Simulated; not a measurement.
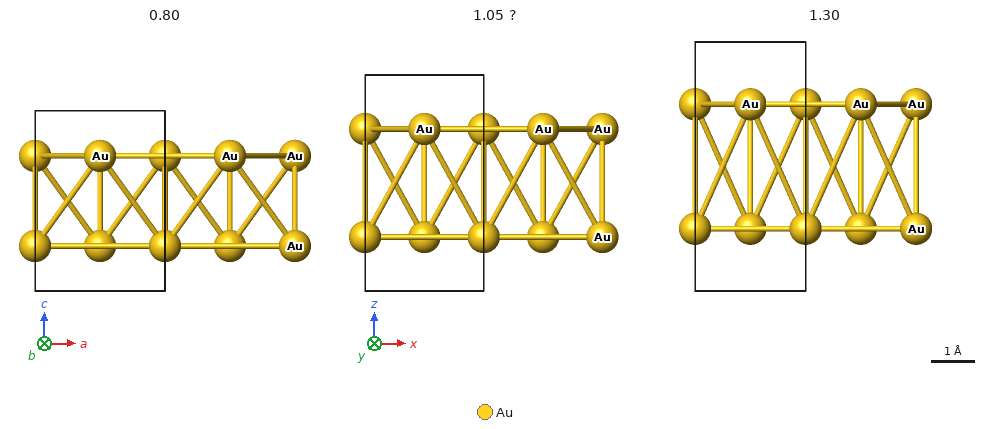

Energy scan for a crystal of Au (Cmcm), in which the ratio of the cell's length along z to its lengths across, counted as 1 for the reference, is changed at fixed volume (a c/a path), with the atoms kept at their fractional coordinates. x, y and z are the Cartesian axes of the input. A ball-and-stick model of the conventional cell (2 times the calculation's cell), repeated 2 × 2 × 1 with one cell outlined, seen along the b axis. Lengths and directions refer to the drawn axes.

The calculation used DFT PBEsol, scalar-relativistic, plane waves, PAW. Settings: plane-wave cutoff 420 eV; k-point mesh 22 × 22 × 12; occupations gaussian; smearing width 0.15 eV; no spin polarisation. Energies (free energies at the smearing named) are counted from the cell as listed in its source, which wasn't relaxed.

```
axial ratio over its reference value  ΔE (meV/atom)
                                0.80          104.9
                                0.85           56.1
                                0.92           13.9
                                0.96            2.0
                                1.00            0.0
                                1.05              ?
                                1.10           34.5
                                1.20          125.3
                                1.30          257.8
```

Question: Estimate the missing energy from the other rows, and compare with the calculation.

Answer: A straight line between the two neighbours gives 17.2 meV/atom. A cubic through the four nearest rows (0.96, 1.00, 1.10, 1.20) gives, with Lagrange weights, (−0.2790)(2.0) + (0.8437)(0.0) + (0.4821)(34.5) + (−0.0469)(125.3) = 10.2 meV/atom. The calculation gives 10.7 meV/atom, so the cubic is 0.5 meV/atom too low and the straight line 6.5 meV/atom too high, as the curve bends upwards here.

The whole profile:

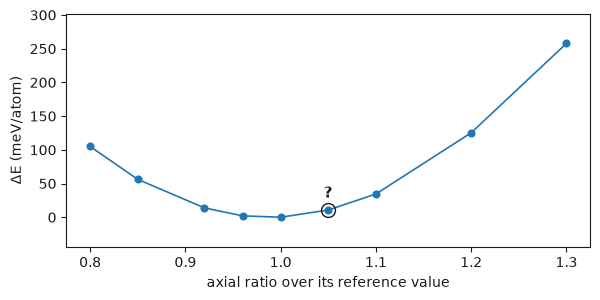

Cost: 9 of the runs behind this (PBEsol single point; inputs of 2 atoms) needed 13 to 21 s of wall time each (median 14 s), on one thread of Intel Xeon 6975P-C (Granite Rapids). Launch command: `dft run input.yaml --threads 1 --pin off --max-ram 2560MiB --backend cpu --events-out ev --progress --plain --runs-dir out`. The hosts were shared, so the times are rough. The program was a development build.
